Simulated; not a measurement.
Structure data:

```cif
data_structure
_symmetry_space_group_name_H-M 'P 3 m 1'
_symmetry_Int_Tables_number 156
_cell_length_a 3.1137
_cell_length_b 3.1137
_cell_length_c 28.0467
_cell_angle_alpha 90.000
_cell_angle_beta 90.000
_cell_angle_gamma 120.000
_cell_volume 235.49
loop_
_atom_site_label
_atom_site_type_symbol
_atom_site_symmetry_multiplicity
_atom_site_Wyckoff_symbol
_atom_site_fract_x
_atom_site_fract_y
_atom_site_fract_z
_atom_site_occupancy
N1 N 1 b 0.33333 0.66667 0.26741 1
Al1 Al 1 c 0.66667 0.33333 0.28838 1
N2 N 1 c 0.66667 0.33333 0.35625 1
Al2 Al 1 b 0.33333 0.66667 0.37722 1
N3 N 1 b 0.33333 0.66667 0.44509 1
Al3 Al 1 c 0.66667 0.33333 0.46606 1
N4 N 1 c 0.66667 0.33333 0.53394 1
Al4 Al 1 b 0.33333 0.66667 0.55491 1
N5 N 1 b 0.33333 0.66667 0.62278 1
Al5 Al 1 c 0.66667 0.33333 0.64375 1
N6 N 1 c 0.66667 0.33333 0.71162 1
Al6 Al 1 b 0.33333 0.66667 0.73259 1
```

### Say what kind of structure these coordinates give.

Formula: AlN. Atoms per cell: 12 (6 Al, 6 N). Neighbours within bonding distance: Al 3 to 4 (mean 3.8) and N 3 to 4 (mean 3.8). The bonds build AlN layers parallel to (001).

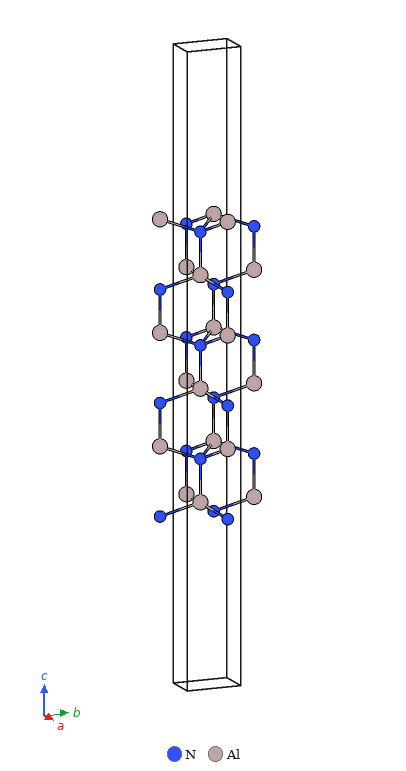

We look at a ball-and-stick model of the crystal slightly off an axis. The edges of the simulation cell are marked. Atoms just outside the outline that bond to atoms inside are added. Colours: aluminium light grey, nitrogen blue.

Origin of the cell: a structure as deposited in the Crystallography Open Database, from which, or from its relaxed cell, a slab was cut. Earlier steps of the study may have refined or changed the cell and positions. It was set up as input for a calculation with the program.

Cost: the PBEsol single point behind this (12 atoms in its input) lasted 0.02 s of wall time on one thread of Intel Xeon 6975P-C (Granite Rapids). Launch command: `dft run input.yaml --threads 1 --pin off --max-ram 2560MiB --backend cpu --events-out ev --progress --plain --runs-dir out`. The host was shared, and the program was a development build.
